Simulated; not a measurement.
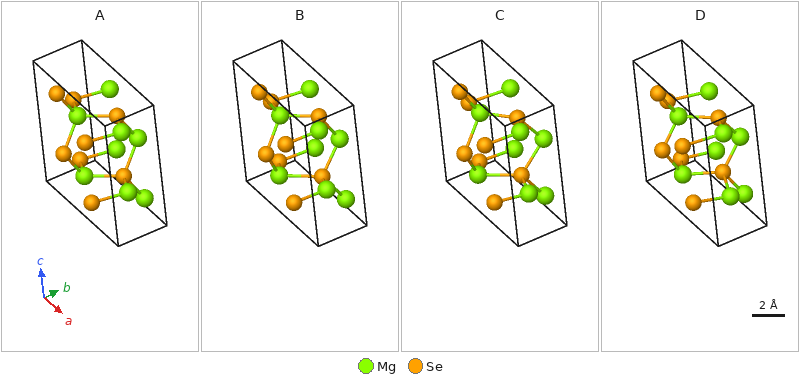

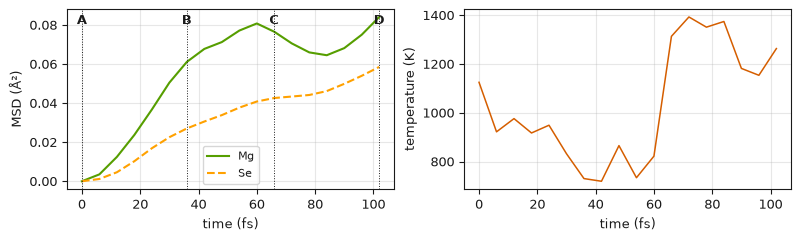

Molecular dynamics of a 16-atom cell of MgSe (set up in P6_3mc), 102 fs long. Frames (A at 0 fs, B at 36 fs, C at 66 fs, D at 102 fs) and the history of the run. Style: ball-and-stick. Shown: the reduced simulation cell, slightly off an axis. Bonds to atoms that aren't drawn are left out. Lengths and directions refer to the drawn axes.

These are results of DFT PBEsol, scalar-relativistic, plane waves, PAW, not measurements. Run with plane-wave cutoff 420 eV; k-point mesh 2 × 2 × 2; Fermi-Dirac smearing 0.103 eV; volume 1.04 times that of the reference cell; Langevin thermostat (NVT); set temperature 1200 K; time step 6 fs; friction 0.02 per fs.

### What happens in this trajectory?

In the second half of the run the atoms are, in the root-mean-square, this far from where they began (common drift taken out): Mg 0.27 Å, Se 0.22 Å. The run lasts only 102 fs, too short to tell vibration from diffusion. The mean temperature in the second half is 1176 K (standard deviation 227 K). The potential energy in the second half lies on average 116 meV per atom above the first frame. The mean pressure there is −0.4 GPa. The time step of 6 fs is long for the fastest vibrations here (lightest element magnesium).

The run took 3.6 min on 4 threads of Arm Neoverse N1, on a shared host, peak memory 1.4 GiB.
